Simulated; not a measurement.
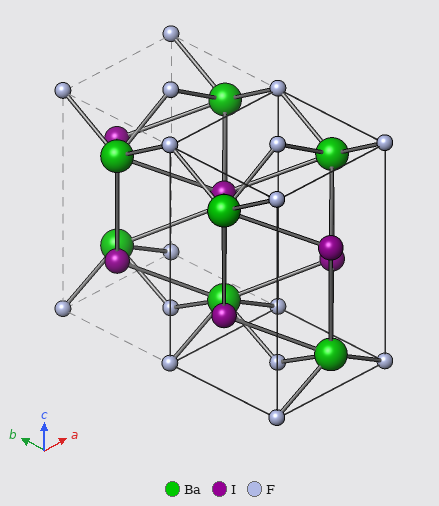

This ball-and-stick model is shown from a general direction. Solid lines give the simulation cell, repeated here 1×2×1 times.

Full input:
```yaml
crystal:
  lattice:
    - [4.57274116, 0.0, 0.0]
    - [0.0, 4.52354838, -0.02778438]
    - [0.0, -0.04753314, 7.66836144]
  atoms:
    - { symbol: Ba, position: [0.5, 0.0016383265, 0.1638457314] }
    - { symbol: Ba, position: [0.0, 0.4964518261, 0.828760515] }
    - { symbol: I, position: [0.5, 0.0033074456, 0.6519544108] }
    - { symbol: I, position: [0.0, 0.4957319482, 0.3487549315] }
    - { symbol: F, position: [0.0, 0.0027192351, 0.0038381345] }
    - { symbol: F, position: [0.5, 0.5001512185, 0.0028462768] }
basis:
  ecutwfc: 420
kpoints:
  mp_grid: { grid: [6, 6, 4] }
hamiltonian:
  xc: pbe
scf:
  occupations: { method: gaussian, width: 0.02 }
output:
  forces: true
  stress: true
  eigenvalues: true
```

All computed values are from DFT PBE, scalar-relativistic, plane waves, PAW. Settings: plane-wave cutoff 420 eV, k-points on a 6×6×4 grid, Gaussian smearing of 0.02 eV, no spin polarisation.

Q: Does it come out as a metal, or with a gap?

A: An insulator at this level, with a gap of 3.81 eV on the k-mesh (the true edges may lie between mesh points, so the gap can be somewhat smaller).

Q: Under what pressure is the structure?

A: The computed pressure is 5.4 GPa (compressed: it would expand).

The model was built from a structure as deposited in the Crystallography Open Database. The cell was then strained or its atoms displaced on purpose. It went into a calculation with the program.

At this level of theory the cell isn't at rest (compressed, at 5 GPa and force components up to 0.6 eV/Å), so its distances can differ from those at equilibrium, the more so the softer the solid.

Run time: the PBE single point behind this (6 atoms in its input) needed 31 s on one thread (processor not recorded). The program was a development build.
